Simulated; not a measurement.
# AsW12Se23 (cell with a defect): what the fields show

Input file:

```
crystal:
  lattice:
    - [-6.5580194501, -1.0e-10, -7.0056146714]
    - [3.279009725, 5.6794114423, -7.0056146714]
    - [3.2790097251, -5.6794114423, -7.0056146714]
  atoms:
    - { symbol: W, position: [-0.0091305509, 0.5061635519, 0.4923549741], spin: 0.25 }
    - { symbol: W, position: [0.6666666667, 0.1666666667, 0.1666666667] }
    - { symbol: W, position: [0.8309995003, 0.3310887299, 0.8253699025], spin: 0.25 }
    - { symbol: W, position: [0.3333333333, 0.3333333333, 0.3333333333] }
    - { symbol: W, position: [0.8333333333, 0.8333333333, 0.3333333333] }
    - { symbol: W, position: [0.5, 0.5, 0.0] }
    - { symbol: W, position: [0.1666666667, 0.1666666667, 0.6666666667] }
    - { symbol: W, position: [0.0, 0.0, 0.0] }
    - { symbol: W, position: [0.6740948519, 0.664579917, 0.6643011726], spin: 0.25 }
    - { symbol: W, position: [0.5, 0.0, 0.5] }
    - { symbol: W, position: [0.1666666667, 0.6666666667, 0.1666666667] }
    - { symbol: W, position: [0.3333333333, 0.8333333333, 0.8333333333] }
    - { symbol: As, position: [0.7543265258, 0.417559325, 0.5785670368], spin: 0.25 }
    - { symbol: Se, position: [0.4198142434, 0.0864809101, 0.2531475768] }
    - { symbol: Se, position: [0.5864809101, 0.2531475768, 0.9198142434] }
    - { symbol: Se, position: [0.0864809101, 0.2531475768, 0.4198142434] }
    - { symbol: Se, position: [0.5864809101, 0.7531475768, 0.4198142434] }
    - { symbol: Se, position: [0.2531475768, 0.4198142434, 0.0864809101] }
    - { symbol: Se, position: [0.9198142434, 0.0864809101, 0.7531475768] }
    - { symbol: Se, position: [0.7531475768, 0.9198142434, 0.0864809101] }
    - { symbol: Se, position: [0.4198142434, 0.5864809101, 0.7531475768] }
    - { symbol: Se, position: [0.2531475768, 0.9198142434, 0.5864809101] }
    - { symbol: Se, position: [0.9198142434, 0.5864809101, 0.2531475768] }
    - { symbol: Se, position: [0.0864809101, 0.7531475768, 0.9198142434] }
    - { symbol: Se, position: [0.5801857566, 0.2468524232, 0.4135190899] }
    - { symbol: Se, position: [0.2468524232, 0.9135190899, 0.0801857566] }
    - { symbol: Se, position: [0.4135190899, 0.0801857566, 0.7468524232] }
    - { symbol: Se, position: [0.9135190899, 0.0801857566, 0.2468524232] }
    - { symbol: Se, position: [0.4135190899, 0.5801857566, 0.2468524232] }
    - { symbol: Se, position: [0.0801857566, 0.2468524232, 0.9135190899] }
    - { symbol: Se, position: [0.7468524232, 0.9135190899, 0.5801857566] }
    - { symbol: Se, position: [0.5801857566, 0.7468524232, 0.9135190899] }
    - { symbol: Se, position: [0.2468524232, 0.4135190899, 0.5801857566] }
    - { symbol: Se, position: [0.0801857566, 0.7468524232, 0.4135190899] }
    - { symbol: Se, position: [0.7468524232, 0.4135190899, 0.0801857566] }
    - { symbol: Se, position: [0.9135190899, 0.5801857566, 0.7468524232] }
  host:
    lattice:
      - [3.2790097251, 0.0, 0.0]
      - [-1.6395048626, 2.8397057211, 0.0]
      - [0.0, 0.0, 7.0056146714]
    atoms:
      - { symbol: W, position: [0.0, 0.0, 0.0] }
      - { symbol: Se, position: [0.3333333333, 0.6666666667, 0.2405572697] }
      - { symbol: Se, position: [0.3333333333, 0.6666666667, 0.7594427303] }
basis:
  ecutwfc: 420
  xc_grid: 2
kpoints:
  mp_grid: { grid: [2, 2, 2], shift: [0.5, 0.5, 0.5] }
hamiltonian:
  xc: pbe
  dispersion: d3bj
scf:
  occupations: { method: gaussian, width: 0.01 }
output:
  forces: true
  stress: false
  eigenvalues: true
  populations: true
  charged_corrections:
    defect_position: [0.75314758, 0.41981424, 0.58648091]
    epsilon: [[14.1909, 0.0, 0.0], [0.0, 14.1909, 0.0], [0.0, 0.0, 5.3021]]
  write_density: true
  write_potential: true
  elf: true
  volumetric_format: npy
magnetization:
  spin_polarized: true
relax:
  adjacent_minimum: "off"
  f_tol: 0.025
  max_steps: 45
```

Launched as:

```sh
dft run input.yaml --threads 4 --pin off --max-ram 10240MiB --backend cpu --events-out ev --progress --plain --runs-dir out
```

The fields are those of the run's last geometry, not of the input's.

The program warned that a starting moment wasn't kept; spin-polarised, but the moments vanished.

Method: DFT PBE+D3(BJ), scalar-relativistic, plane waves, PAW.

In a PAW calculation such maps are meaningful between the atoms, not at the nuclei.

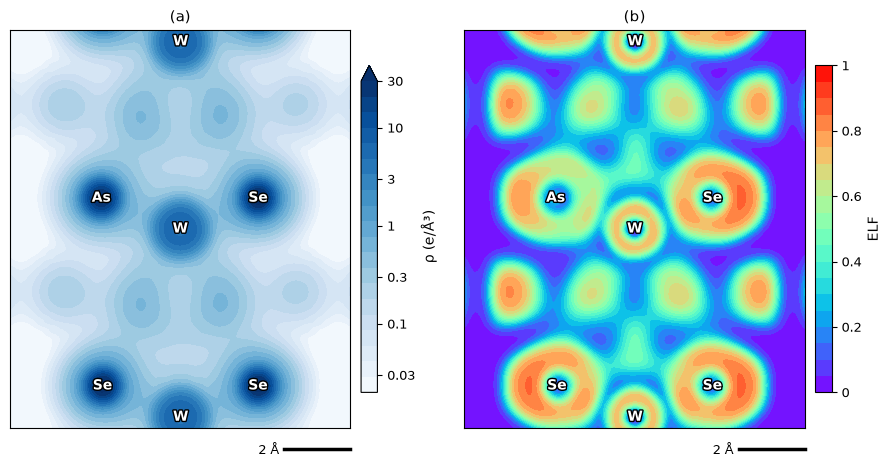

Figure 1. (a) valence charge density (pseudo); (b) ELF on the (101) plane of the calculation cell.

Question: Describe what can be read from this map.

Answer: The plane passes through W, As and Se nuclei.
W–Se (2.54 Å): the density is about 0.53 e/Å³ at the midpoint; the ELF is about 0.50 at the midpoint.
As–W (2.56 Å): ρ at the midpoint is about 0.53 e/Å³; the ELF is about 0.55 at the midpoint.
Between the atoms the lowest density in this plane is 0.008 e/Å³.
The features right at W lie inside the PAW spheres, where the map follows smoothed inner orbitals and isn't to be read closely.

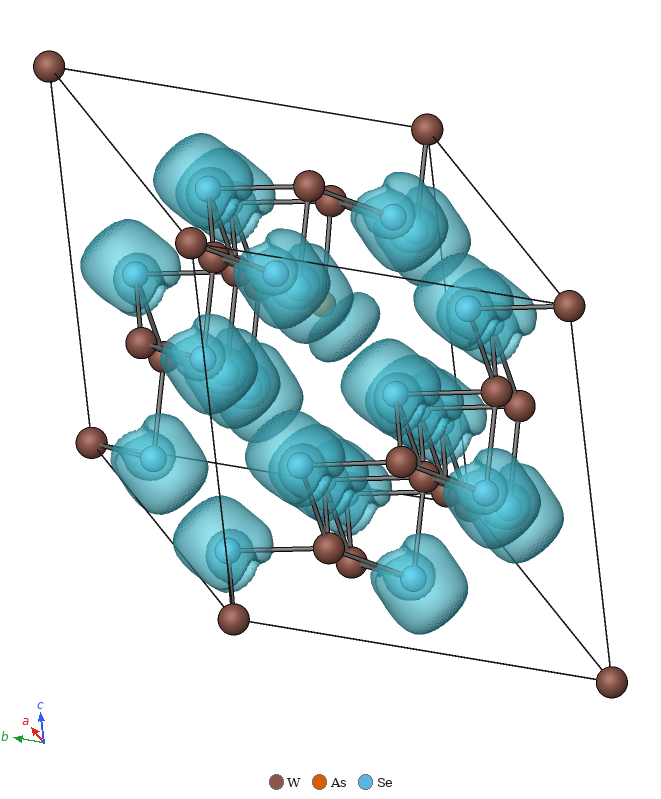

Figure 2. Isosurface of the ELF at 0.7 (cyan), seen at an oblique angle. Core shells and regions of very low density are left out. Sticks mark near contacts.

Question: Identify the bonds, lone pairs and shells in this picture.

Answer: The ELF exceeds this value in one lobe on As, pointing away from the bonds (lone pairs) and 23 regions wrapped around Se (the valence shell of each), counted in one cell of 36 atoms. Regions shared between cells count once.


W–Se (2.53 Å): the ELF is about 0.50 at the midpoint.

The PBE+D3(BJ) relaxation behind this (36 atoms in its input) took 5.1 min of wall time on 4 threads of Intel Xeon 6975P-C (Granite Rapids), with a peak memory of 5.3 GiB. The machine was shared, and the program was a development build.
